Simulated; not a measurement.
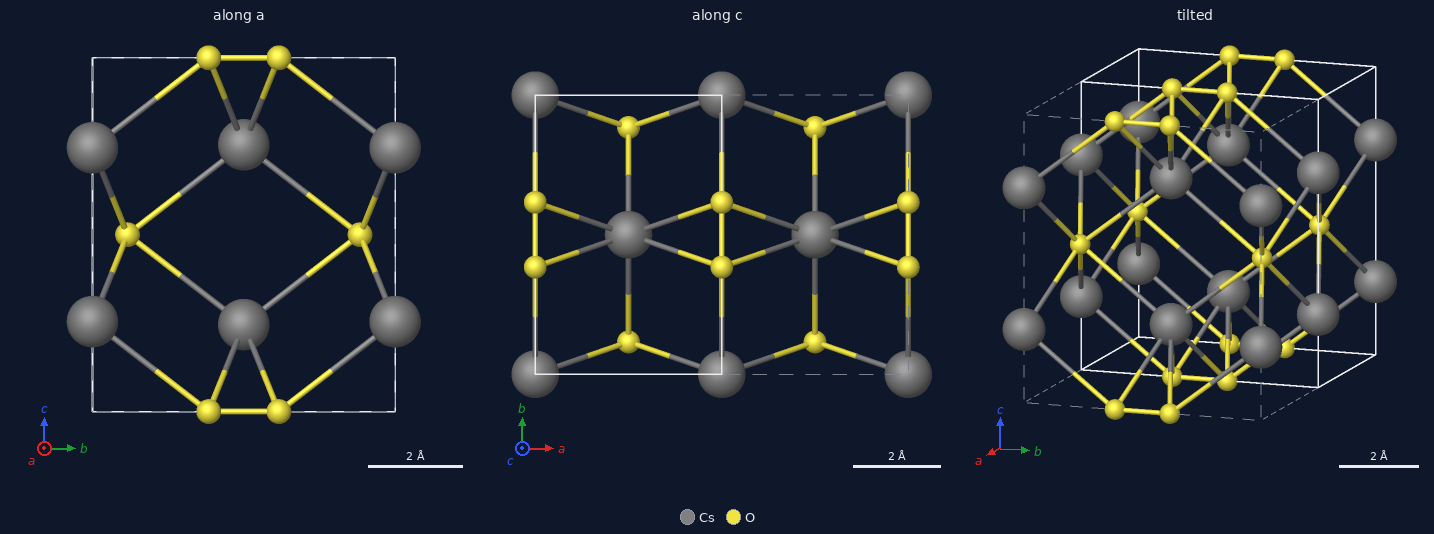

Shown here is a ball-and-stick view of the crystal, taken along the a axis, along the c axis and slightly off an axis. The solid frame is a single conventional unit cell within a 2×1×1 block. Cell: a = 4.316 Å, b = 6.459 Å, c = 7.549 Å, α = 90.00°, β = 90.00°, γ = 90.00°.

Give a description of the structure.

- Chemical formula CsO.
- It belongs to space group Immm (No. 71) and has a body-centred orthorhombic lattice.
- In the cell are 4 Cs, 4 O, which makes 4 formula units.
- Counting contacts within bonding distance, the coordination numbers are Cs 6 and O 7.

The cell started as a structure as deposited in the Crystallography Open Database. Earlier steps of the study, as a rule a relaxation of our own, may have changed the cell and positions, so they can lie some per cent off the listed ones. It was set up as input for a calculation with the program.

A run of the calculation behind this (4 atoms in its input) was stopped at its time limit after 9.1 min of wall time on one thread of Arm Neoverse V2, with a peak memory of 1.5 GiB. The host was shared with other jobs. The program was a development build.
